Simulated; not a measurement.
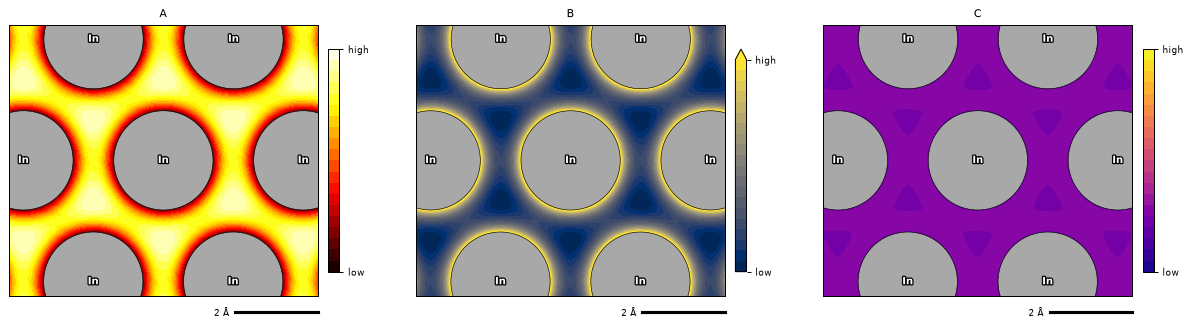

In: 3 fields on the (111) plane of the standardised cell, with unlabelled colour scales. Grey discs cover the atomic cores.

Space group I4/mmm.

The calculation used DFT PBE, spin-orbit coupling, plane waves, PAW.

Q: The panels show electron localisation function, electrostatic potential energy of an electron and valence pseudo-density in some order. Assign them.

A: Panel A: electrostatic potential energy of an electron (low next to the atoms, rising into the space between them). Panel B: valence pseudo-density. Panel C: electron localisation function. From the grid: In–In (3.39 Å): the density is about 0.12 e/Å³ at the midpoint; the ELF is about 0.25 at the midpoint: no shared electron pair shows on this line.

Run time: the PBE single point with spin-orbit coupling behind this took 35 s of wall time on one thread (processor not recorded). The program was a development build.
